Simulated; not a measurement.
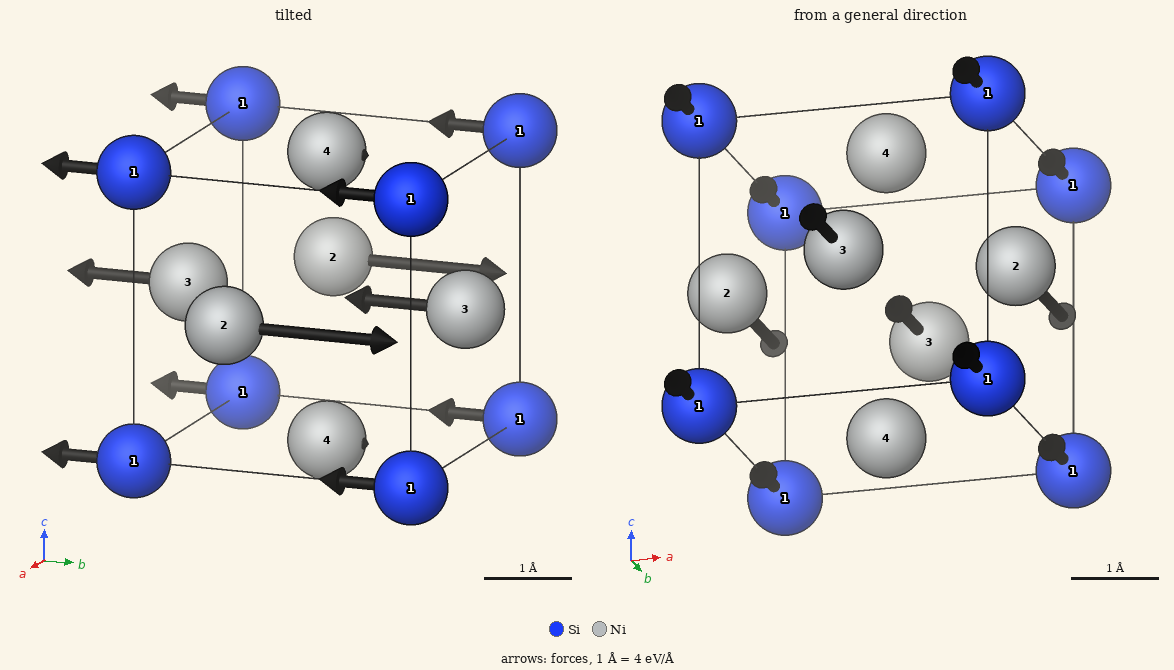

Crystal structure, spheres-only style, seen slightly off an axis and from a general direction. The simulation cell is drawn as a box. The arrows are the computed forces on the atoms.

System: SiNi$_{3}$. All computed values are from DFT PBEsol, scalar-relativistic, plane waves, PAW. Settings: wavefunction cutoff 420 eV, a 14×14×14 grid in reciprocal space, Gaussian smearing of 0.15 eV, no spin polarisation (a spin-restricted run, not always the ground state).

Has this structure been optimised to equilibrium?

Answer. No. The atoms still feel forces of up to about 7 eV/Å, far above a usual threshold of 0.01 to 0.03 eV/Å.

Find the atom with the largest force.

Answer. Ni2, about 7 eV/Å.

The structure comes from a structure as deposited in the Crystallography Open Database. The cell was then strained or its atoms displaced on purpose. A calculation with the program used it as input.

Run time: the PBEsol single point behind this (4 atoms in its input) took 22 s (wall time) on 2 threads of Intel Xeon Platinum 8488C (Sapphire Rapids), with a peak memory of 0.84 GiB. The host was shared with other jobs. The program was a development build.
